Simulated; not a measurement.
Cd$_{2}$TeSe

```xyz
12
Lattice="4.4027 0.0000 0.0000 -2.2014 3.8129 0.0000 0.0000 0.0000 21.5466" Properties=species:S:1:pos:R:3 pbc="T T T"
Te    0.0000    2.5419    0.9187
Te    0.0000    0.0000    8.1009
Te    2.2014    1.2709   15.2830
Cd    0.0000    2.5419    3.6985
Cd    0.0000    0.0000   10.8806
Cd    2.2014    1.2709   18.0627
Cd    2.2014    1.2709    7.0737
Cd    0.0000    2.5419   14.2559
Cd    0.0000    0.0000   21.4380
Se    2.2014    1.2709    4.4692
Se    0.0000    2.5419   11.6513
Se    0.0000    0.0000   18.8335
```

Space group R3m; a structure from a database of computed crystals, not necessarily the ambient phase; computed pressure about 4 GPa in this cell.

These are results of an electronic-structure code, Kohn-Sham DFT of a periodic cell, PBE, built-in PAW, not measurements.

In a PAW calculation such maps are meaningful between the atoms, not at the nuclei.

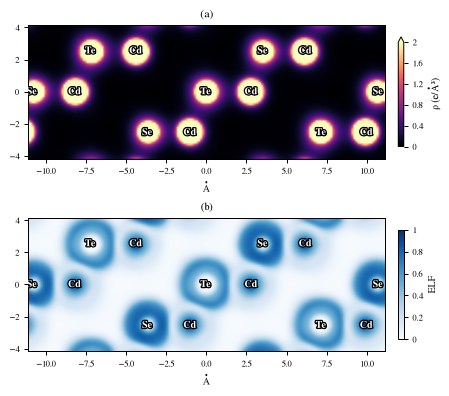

Figure 1. (a) valence charge density (pseudo); (b) electron localisation function on the (110) plane of the conventional cell.

What do the fields say about this system?

Answer. The plane passes through Te, Cd and Se nuclei. Cd–Se (2.60 Å): ρ at the midpoint is about 0.4 e/Å³; the ELF is about 0.40 at the midpoint. Cd–Te (2.74 Å): ρ at the midpoint is about 0.39 e/Å³; the ELF is about 0.50 at the midpoint. Cd–Se (2.66 Å): ρ at the midpoint is about 0.37 e/Å³; the ELF is about 0.40 at the midpoint. Between the atoms the lowest density in this plane is 0.008 e/Å³. The features right at Cd lie inside the PAW spheres, where the map follows smoothed inner orbitals and isn't to be read closely.

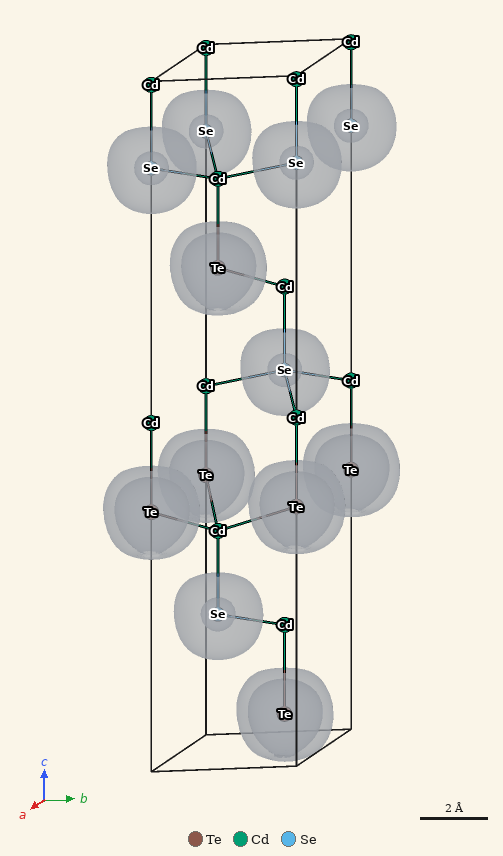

Figure 2. Isosurface of the ELF at 0.6 (grey), seen slightly off an axis. Only the valence region is drawn (cores and ρ < 0.01 e/Å³ removed). Sticks mark near contacts.

Describe the localisation domains.

Answer. The surface consists of three regions wrapped around Se (the valence shell of each) and three regions wrapped around Te (the valence shell of each), counted in one cell of 12 atoms. Any copies at cell faces, edges or corners count once.

Does the calculation give a band gap?

Answer. It is gapped, with a Kohn–Sham gap of 0.33 eV on the k-point mesh (the band edges may lie off the mesh, which would make the gap smaller).

The PBE single point behind this (4 atoms in its input) took 18 s of wall time on 2 threads of Arm Neoverse V1, with a peak memory of 0.49 GiB. Command: `dft run input.yaml --threads 2 --pin off --max-ram 5120MiB --backend cpu --events-out ev --progress --plain --runs-dir out`. The host was shared, so the time is rough. The program was a development build.
